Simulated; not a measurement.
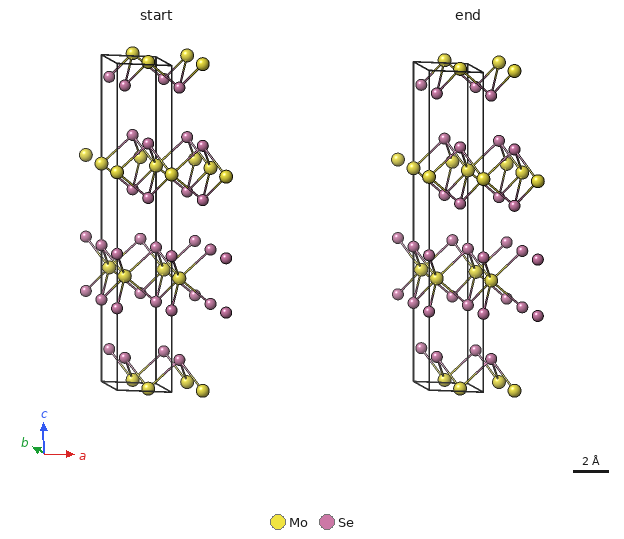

The structure of crystalline MoSe$_{2}$ (set up in R3m) (coarse preliminary run) before (left) and after (right) a relaxation, at one scale.

A ball-and-stick model of the conventional cell (3 times the calculation's cell), repeated 2 × 2 × 1 with one cell outlined, seen slightly off an axis. Lengths and directions refer to the drawn axes.

Computed with DFT PBE+D3(BJ), scalar-relativistic, plane waves, PAW.

The input:
```yaml
crystal:
  lattice:
    - [1.646, 0.9503185431, 6.464]
    - [-1.646, 0.9503185431, 6.464]
    - [0.0, -1.9006370862, 6.464]
  atoms:
    - { symbol: Mo, position: [0.3333, 0.3333, 0.3333] }
    - { symbol: Se, position: [0.7496333333, 0.7496333333, 0.7496333333] }
    - { symbol: Se, position: [0.5833, 0.5833, 0.5833] }
basis:
  ecutwfc: 420
kpoints:
  mp_grid: { grid: [6, 6, 6] }
hamiltonian:
  xc: pbe
  dispersion: d3bj
scf:
  occupations: { method: gaussian, width: 0.1 }
output:
  forces: true
  stress: true
  eigenvalues: true
relax:
  adjacent_minimum: "off"
  f_tol: 0.05
  max_steps: 70
  cell: { stress_tol: 0.5 }
```

Run as
```bash
dft run input.yaml --threads 2 --pin off --max-ram 5120MiB --backend cpu --events-out ev --progress --plain --runs-dir out
```

What changed between the two?

The largest move relative to the cell is that of Se2, 0.094 Å along −c. Largest moves by element: Se 0.094 Å, Mo 0.003 Å. The drawn cell changes as follows: a = b 3.292 → 3.282 Å (−0.3 %), c 19.392 → 18.978 Å (−2.1 %); the volume changes by −2.7 %. Among the contacts that change: Mo1–Se2 2.491 → 2.527 Å. Bond angles that change, for instance: Se2–Mo1–Se3 80.6° → 82.8°. The space group stays R3m (No. 160). After 2 accepted moves (4 points after the start) the energy has fallen by 22.5 meV per atom. The largest force component goes from 1.1 to 0.012 eV/Å. The pressure goes from 3.93 to −0.04 GPa. The line search rejected the trial step at point 1 of the run. At 1 point the geometry stayed and the basis and grid were re-selected for the new cell (energy shift of 0.1 meV per atom at most each time).

The PBE+D3(BJ) cell relaxation behind this (3 atoms in its input) took 16 s on 2 threads of Arm Neoverse V2, with a peak memory of 0.39 GiB. The host was shared, and the program was a development build.
